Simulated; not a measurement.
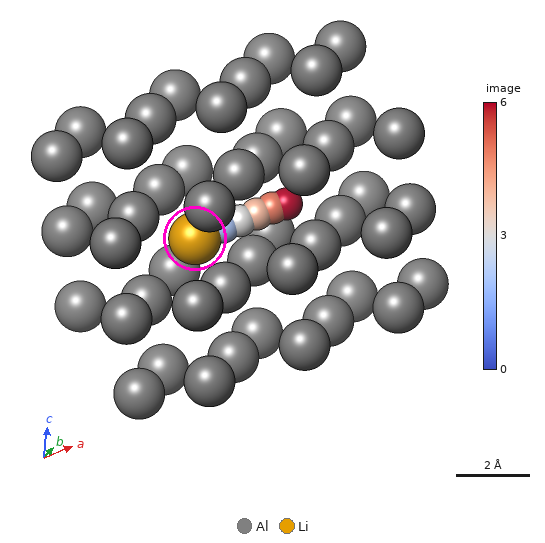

A search for the minimum-energy path of a defect cell of composition LiAl27 (28 atoms in the cell) by the nudged elastic band. Images are numbered from 0 (start) to 6 (end). The start is drawn whole; smaller spheres mark the moving atoms (Li) in the later images, joined by lines and coloured by the number of the image. The picture is a spheres-only view of the atoms within 5.6 Å of the middle of the path, seen slightly off an axis. The moving atom is ringed, with any periodic copies.

Method: DFT PBE, scalar-relativistic, plane waves, PAW. Set-up: plane-wave cutoff 420 eV; k-point mesh 3 × 3 × 3; Gaussian smearing 0.1 eV; 5 movable images; climbing image.

**Describe the path and its energy.**

The Li atom travels furthest, 2.75 Å from end to end, along +a, on a straight line. At the highest image its nearest neighbour (Al) is 2.00 Å away, against 2.25 Å at the start, and the surrounding atoms stand up to 0.37 Å off the mean of their end positions. The two ends have the same energy, and the highest point, image 3, lies 1.03 eV above the start. The band is converged.

Cost: 3.5 min on 4 threads of Intel(R) Xeon(R) 6975P-C (Granite Rapids), on a shared host, peak memory 2.9 GiB.
